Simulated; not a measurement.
Consider Co₃Sn₂.

The calculation's input:

```
crystal:
  lattice:
    - [4.2229921449, 0.0, 0.0]
    - [-2.1114960725, 3.6572184775, 0.0]
    - [0.0, 0.0, 5.066854]
  atoms:
    - { symbol: Co, position: [0.0, 0.0, 0.746357] }
    - { symbol: Co, position: [0.0, 0.0, 0.253643] }
    - { symbol: Co, position: [0.6666666667, 0.3333333333, 0.0] }
    - { symbol: Sn, position: [0.6666666667, 0.3333333333, 0.5] }
    - { symbol: Sn, position: [0.3333333333, 0.6666666667, 0.0] }
basis:
  ecutwfc: 420
kpoints:
  mp_grid: { grid: [12, 12, 8] }
hamiltonian:
  xc: pbesol
scf:
  occupations: { method: gaussian, width: 0.1 }
  lower_state_search: "off"
output:
  forces: true
  stress: true
  eigenvalues: true
  write_density: true
  write_potential: true
  elf: true
  volumetric_format: npy
```

Command:

```sh
dft run input.yaml --threads 1 --pin off --max-ram 2560MiB --backend cpu --events-out ev --progress --plain --runs-dir out
```

Below, planes, directions and counts refer to the conventional cell (a = 4.22 Å, b = 4.22 Å, c = 5.07 Å, α = 90.00°, β = 90.00°, γ = 120.00°).

Space group P-6m2; a cell that goes back to a database of computed crystals (as listed there, or changed since), not necessarily the ambient phase; computed pressure about −8 GPa in this cell; computed without spin polarisation.

All numbers below come from DFT PBEsol, scalar-relativistic, plane waves, PAW.

### Predict the valence pseudo-density and electron localisation function between the atoms.

Co–Sn (2.53 Å): ρ is about 0.38 e/Å³ halfway; the ELF is about 0.35 at the midpoint.

### Metal or insulator at this level of theory?

It is metallic or semimetallic at this level of theory: no gap opens.

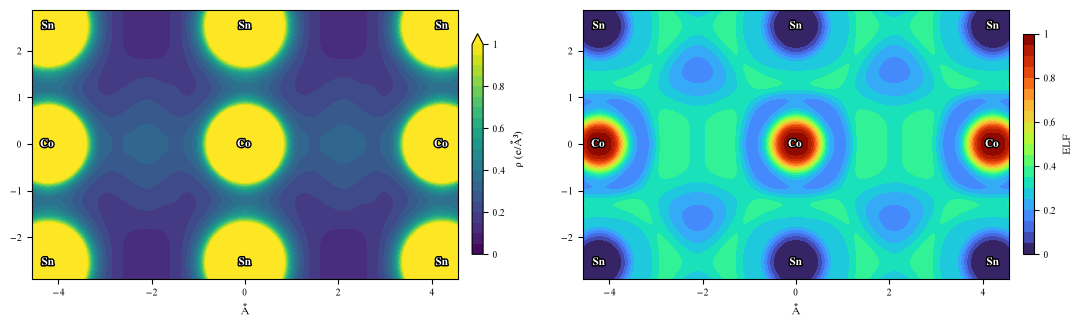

Computed valence pseudo-density and electron localisation function on the (100) plane of the conventional cell, in this order. 

Core electrons are frozen (PAW), and the valence fields are smoothed inside the atomic spheres.

Timing: a run of the PBEsol single point behind this (5 atoms in its input) needed 51 s of wall time on one thread of Arm Neoverse V2, with a peak memory of 0.49 GiB. The host was shared, and the program was a development build.
